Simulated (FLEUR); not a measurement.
# A series of single points on TiB2

System: TiB2 (3 atoms in the cell).
Method: Kohn-Sham DFT of a periodic cell, PBE, all-electron, no spin polarisation (FLEUR MaX-R8.1 (later development tree)).

The 5 runs differ only in the geometry, by an even scaling of the cell at fixed fractional positions. The structure derives from an entry of the Crystallography Open Database.

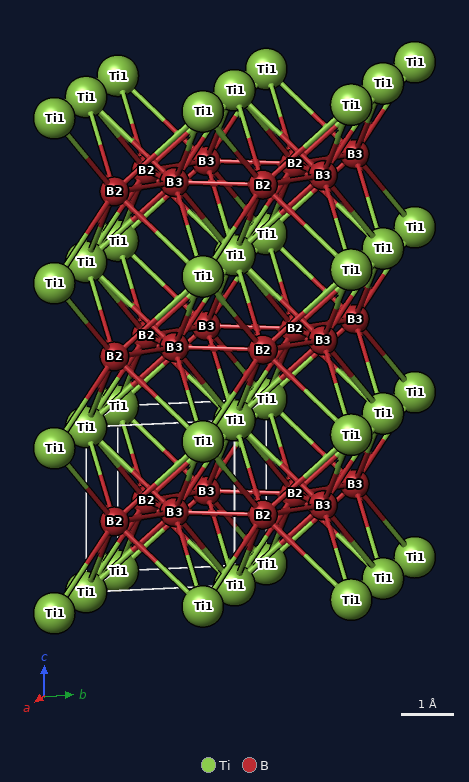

Figure 1. The structure of run 3 (ball-and-stick view of the cell of the calculation, repeated 2 × 2 × 3, seen slightly off an axis; atoms are numbered from 1 in the order of the input). An atom can appear more than once, as a periodic image.

**Input of run 3**
```
<?xml version="1.0" encoding="UTF-8" standalone="no"?>
<fleurInput fleurInputVersion="0.39">
   <comment>
      TiB2                                                                                                
   </comment>
   <calculationSetup>
      <cutoffs Kmax="4.86" Gmax="15.1" GmaxXC="15.1" numbands="0"/>
      <scfLoop itmax="60" minDistance="0.00001" maxIterBroyd="15" imix="Anderson" alpha="0.05" precondParam="0.0" spinf="2.0" sdNocoIR="T"/>
      <coreElectrons ctail="T" frcor="F" kcrel="0" coretail_lmax="0"/>
      <xcFunctional name="pbe" relativisticCorrections="F"/>
      <magnetism jspins="1"/>
      <soc l_soc="F" theta="0.0" phi="0.0" spav="F"/>
      <expertModes spex="0" secvar="F"/>
      <geometryOptimization l_f="F" forcealpha="1.0" forcemix="BFGS" epsdisp="0.00001" epsforce="0.00001"/>
      <ldaU l_linMix="F" mixParam="0.05" spinf="1.0"/>
   </calculationSetup>
   <cell>
      <bzIntegration valenceElectrons="18.0" mode="hist" fermiSmearingEnergy="0.00183747">
         <kPointListSelection listName="default-1"/>
         <!-- k-points included here -->
         <xi:include xmlns:xi="http://www.w3.org/2001/XInclude" href="kpts.xml"> </xi:include>
      </bzIntegration>
      <!-- symmetry operations included here -->
      <xi:include xmlns:xi="http://www.w3.org/2001/XInclude" href="sym.xml"> </xi:include>
      <bulkLattice scale="1.0000000000">
         <bravaisMatrix>
            <row-1>    5.7243583766383193     0.0000000000000000     0.0000000000000000</row-1>
            <row-2>   -2.8621791883191596     4.9574397744522232     0.0000000000000000</row-2>
            <row-3>    0.0000000000000000     0.0000000000000000     6.1007918206586398</row-3>
         </bravaisMatrix>
      </bulkLattice>
   </cell>
   <atomSpecies>
      <species name="Titanium (Ti)" element="Ti" atomicNumber="22">
         <mtSphere radius="2.56" gridPoints="873" logIncrement="0.014"/>
         <atomicCutoffs lmax="10" lnonsphr="10"/>
         <electronConfig flipSpins="F">
            <coreConfig>(1s1/2) (2s1/2) (2p1/2) (2p3/2)</coreConfig>
            <valenceConfig>(3s1/2) (3p1/2) (3p3/2) (4s1/2) (3d3/2) (3d5/2)</valenceConfig>
            <stateOccupation state="(3d3/2)" spinUp="0.400000" spinDown="0.400000"/>
            <stateOccupation state="(3d5/2)" spinUp="0.600000" spinDown="0.600000"/>
         </electronConfig>
         <energyParameters s="4" p="4" d="3" f="4"/>
         <lo type="SCLO" l="0" n="3" eDeriv="0"/>
         <lo type="SCLO" l="1" n="3" eDeriv="0"/>
         <lo type="SCLO" l="1" n="3" eDeriv="1"/>
         <lo type="SCLO" l="2" n="3" eDeriv="2"/>
         <lo type="SCLO" l="3" n="4" eDeriv="2"/>
      </species>
      <species name="Boron (B)" element="B" atomicNumber="5">
         <mtSphere radius="1.48" gridPoints="507" logIncrement="0.02"/>
         <atomicCutoffs lmax="8" lnonsphr="8"/>
         <electronConfig flipSpins="F">
            <coreConfig>(1s1/2)</coreConfig>
            <valenceConfig>(2s1/2) (2p1/2) (2p3/2)</valenceConfig>
            <stateOccupation state="(2p1/2)" spinUp="0.166667" spinDown="0.166667"/>
            <stateOccupation state="(2p3/2)" spinUp="0.333333" spinDown="0.333333"/>
         </electronConfig>
         <energyParameters s="2" p="2" d="3" f="4"/>
         <lo type="SCLO" l="0" n="2" eDeriv="2"/>
         <lo type="SCLO" l="1" n="2" eDeriv="2"/>
         <lo type="SCLO" l="2" n="3" eDeriv="2"/>
      </species>
   </atomSpecies>
   <atomGroups>
      <atomGroup species="Titanium (Ti)">
         <relPos label="                   1">.0000000000 .0000000000 .0000000000</relPos>
         <force calculate="T" relaxXYZ="TTT"/>
      </atomGroup>
      <atomGroup species="Boron (B)">
         <relPos label="                   2">-1.000/3.000 1.000/3.000 1.000/2.000</relPos>
         <relPos label="                   3">1.000/3.000 -1.000/3.000 1.000/2.000</relPos>
         <force calculate="T" relaxXYZ="TTT"/>
      </atomGroup>
   </atomGroups>
   <output dos="F" band="F" slice="F">
      <checks vchk="F" cdinf="F"/>
      <bandDOS minEnergy="-.5*Htr" maxEnergy="0.5*Htr" sigma="0.015" storeEVData="T"/>
      <vacuumDOS vacdos="F" integ="F" star="F" nstars="0" locx1="0.0" locy1="0.0" locx2="0.0" locy2="0.0" nstm="0" tworkf="0.0"/>
      <unfoldingBand unfoldBand="F" supercellX="1" supercellY="1" supercellZ="1"/>
      <plotting iplot="0" polar="F">
         <plot TwoD="T" vec1="  1.0  0.0  0.0" vec2="  0.0  1.0  0.0" vec3="  0.0  0.0  1.0" zero="  0.0  0.0  0.0" file="plot"/>
      </plotting>
      <chargeDensitySlicing numkpt="0" minEigenval="0.0" maxEigenval="0.0" nnne="0" pallst="F"/>
      <specialOutput eonly="F"/>
      <moessbauerParams electricFieldGradient="T" isomerShift="T" coreHyperfine="T" valenceHyperfine="T"/>
      <magneticCircularDichroism mcd="F" energyLo="-10.0" energyUp="0.0"/>
   </output>
  <!-- We include the file relax.xml here to enable relaxations (see documentation) -->
  <xi:include xmlns:xi="http://www.w3.org/2001/XInclude" href="relax.xml"> <xi:fallback/> </xi:include>
</fleurInput>
```

Command:
```bash
inpgen -f crystal.txt -profile fastHighL; fleur_MPI
```

Lattice vectors (Å) and fractional positions of run 3:
```
   3.029200    0.000000    0.000000
  -1.514600    2.623364    0.000000
   0.000000    0.000000    3.228400
Ti  0.000000  0.000000  0.000000
B   0.666667  0.333333  0.500000
B   0.333333  0.666667  0.500000
```

Run 2 has the same physical settings and fractional positions; its lattice vectors (Å) are:
```
   2.988260    0.000000    0.000000
  -1.494130    2.587909    0.000000
   0.000000    0.000000    3.184768
```

**Results, with one run withheld**

| run | volume per atom (Å³) | free energy per atom, from the lowest run given (meV) |
| --- | --- | --- |
| 1 | 8.039 | 28.30 |
| 2 | 8.210 | ? |
| 3 | 8.552 | 0.00 |
| 4 | 8.894 | 9.53 |
| 5 | 9.065 | 21.29 |

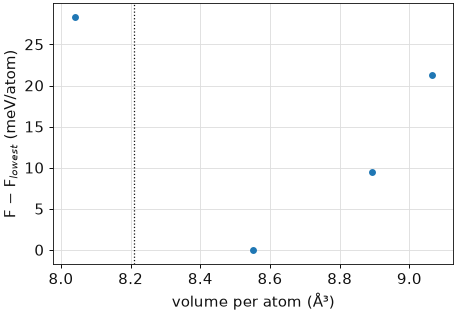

Figure 2. Free energy per atom of the runs given; the dotted line marks run 2.

Fit the runs given and predict run 2.

A quadratic polynomial in V^(−2/3) (the Birch–Murnaghan form), fitted to the 4 runs given, misses them by at most 0.01 meV per atom. With x = V^(−2/3) − 0.23782 Å⁻², it reads F = 0.30702 − 591.2 x + 2.6851e+05 x² (meV per atom). At run 2 it gives 12.39 meV per atom, and the run itself gives 12.41. The fit has its minimum at 8.563 Å³ per atom, where V d²F/dV² gives 255 GPa. Cell shape and fractional positions are held, so this is the stiffness under even scaling; the relaxed bulk modulus wasn't computed.

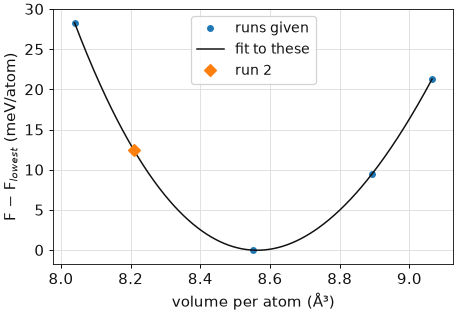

Figure 3. The fit and the withheld run.

**End of the output (run 2)**
```
[...]

 Iteration:     8   Distance:       0.03018760 me/bohr^3
Nuclear radius smaller than smallest radial mesh point for atom type 2 -- skipping its core isomer shift
Nuclear radius smaller than smallest radial mesh point for atom type 2 -- skipping its isomer shift

 Iteration:     9   Distance:       0.02524564 me/bohr^3
Nuclear radius smaller than smallest radial mesh point for atom type 2 -- skipping its core isomer shift
Nuclear radius smaller than smallest radial mesh point for atom type 2 -- skipping its isomer shift

 Iteration:    10   Distance:       0.00353290 me/bohr^3
Nuclear radius smaller than smallest radial mesh point for atom type 2 -- skipping its core isomer shift
Nuclear radius smaller than smallest radial mesh point for atom type 2 -- skipping its isomer shift

 Iteration:    11   Distance:       0.00397411 me/bohr^3
Nuclear radius smaller than smallest radial mesh point for atom type 2 -- skipping its core isomer shift
Nuclear radius smaller than smallest radial mesh point for atom type 2 -- skipping its isomer shift

 Iteration:    12   Distance:       0.00053021 me/bohr^3
Nuclear radius smaller than smallest radial mesh point for atom type 2 -- skipping its core isomer shift
Nuclear radius smaller than smallest radial mesh point for atom type 2 -- skipping its isomer shift

 Iteration:    13   Distance:       0.00068329 me/bohr^3
Nuclear radius smaller than smallest radial mesh point for atom type 2 -- skipping its core isomer shift
Nuclear radius smaller than smallest radial mesh point for atom type 2 -- skipping its isomer shift

 Iteration:    14   Distance:       0.00001554 me/bohr^3
Nuclear radius smaller than smallest radial mesh point for atom type 2 -- skipping its core isomer shift
Nuclear radius smaller than smallest radial mesh point for atom type 2 -- skipping its isomer shift

 Iteration:    15   Distance:       0.00000442 me/bohr^3

 ********************************************************************
 Run finished successfully
 Stop message:
   all done
 ********************************************************************
```

Run times: 5 timed runs behind this (PBE equation of state; inputs of 3 atoms) took 53 to 64 s of wall time each (median 61 s), on one thread of Arm Neoverse V2. The hosts were shared with other jobs, which can slow a run.
